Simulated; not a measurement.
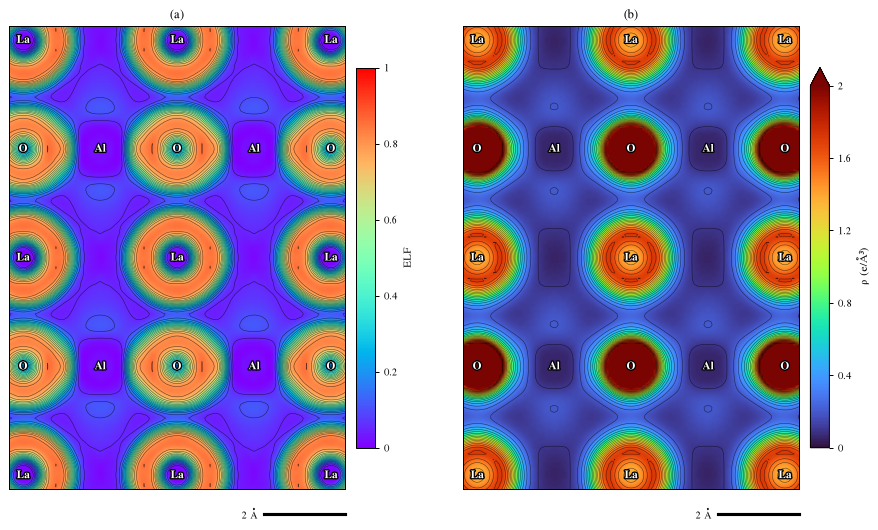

LaAlO₃. (a) electron localisation function; (b) valence pseudo-density on the (110) plane of the conventional cell.

Space group Pm-3m.

All numbers below come from an electronic-structure code Kohn-Sham DFT of a periodic cell, BLYP with D3(BJ), built-in PAW.

Core electrons are frozen (PAW), and the valence fields are smoothed inside the atomic spheres.

Q: What do the fields say about this system?

A:
- Atoms in the plane: La, Al and O.
- Al–O (1.89 Å): ρ at the midpoint is about 0.59 e/Å³; the ELF peaks at about 0.85 in the valence shell of O, 0.6 Å from its nucleus, and is about 0.80 at the midpoint.
- La–O (2.68 Å): ρ at the midpoint is about 0.26 e/Å³; the ELF is about 0.15 at the midpoint: a largely ionic contact.
- Between the atoms the lowest density in this plane is 0.05 e/Å³.
- The features right at La lie inside the PAW spheres, where the map follows smoothed inner orbitals and isn't to be read closely.

Q: Does the calculation give a band gap?

A: It is gapped, with a Kohn–Sham gap of 3.8 eV on the k-point mesh (the band edges may lie off the mesh, which would make the gap smaller).

The BLYP+D3(BJ) cell relaxation behind this (5 atoms in its input) needed 4.5 s of wall time on 2 threads of Arm Neoverse V2, with a peak memory of 0.35 GiB. Command: `dft run input.yaml --threads 2 --pin off --max-ram 5120MiB --backend cpu --events-out ev --progress --plain --runs-dir out`. The host was shared, and the program was a development build.
